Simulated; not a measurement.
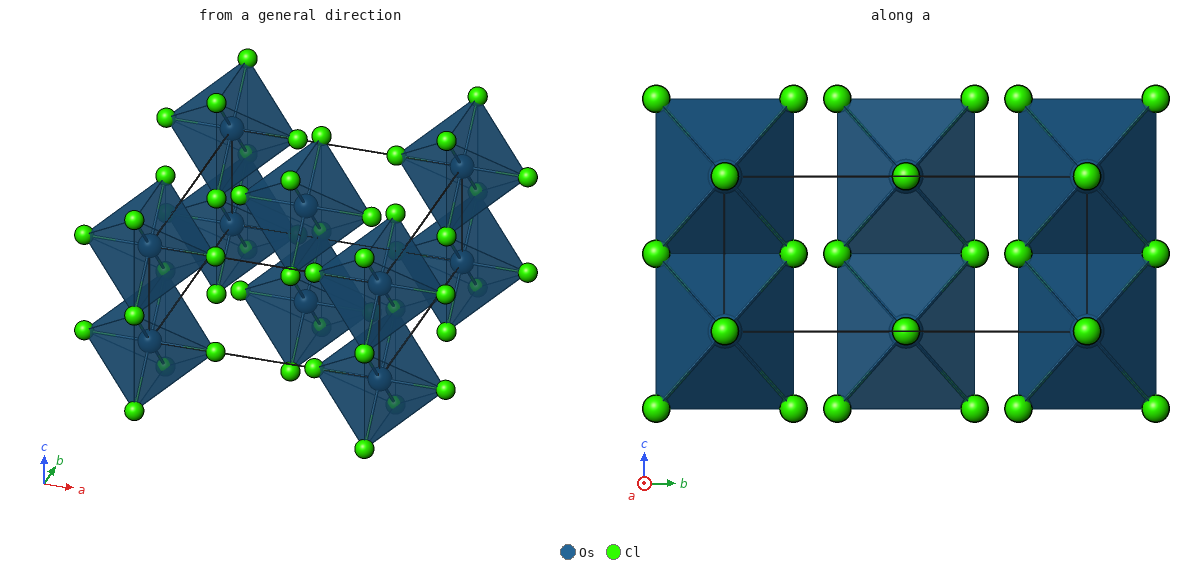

Polyhedral representation of a periodic structure, projected from a general direction and along the a axis. The frame is the conventional unit cell; atoms at its boundary are shown with their periodic copies. A few atoms beyond the faces are included.

Unit-cell dimensions: a = 7.540 Å, b = 7.918 Å, c = 3.385 Å, α = 90.00°, β = 90.00°, γ = 90.00°.

The composition is OsCl₄.

### Give the crystal system and centring.

Base-centred orthorhombic.

### Determine the space group.

Cmmm (No. 65), with Os on 2a, Cl on 4j and Cl on 4g.

### What does the coordination shell of Os look like?

Six Cl in an octahedral arrangement at about 2.2 to 2.3 Å.

### Describe the connectivity.

The bonds build OsCl4 chains along [001].

### Name the polyhedra and say how they connect.

The polyhedra are OsCl6 octahedra; they share edges.

The structure was taken from a structure as deposited in the Crystallography Open Database. Earlier steps of the study may have refined or changed the cell and positions. It was run through an electronic-structure code as a DFT input.

At this level of theory the cell isn't at rest (compressed, at 20 GPa and force components up to 2.8 eV/Å), so its distances can differ from those at equilibrium, the more so the softer the solid.

The PBE single point behind this (5 atoms in its input) took 41 s of wall time on one thread of Arm Neoverse V2, with a peak memory of 0.55 GiB. The command was `dft run input.yaml --threads 1 --pin off --max-ram 2560MiB --backend cpu --events-out ev --progress --plain --runs-dir out`. The host was shared, and the program was a development build.
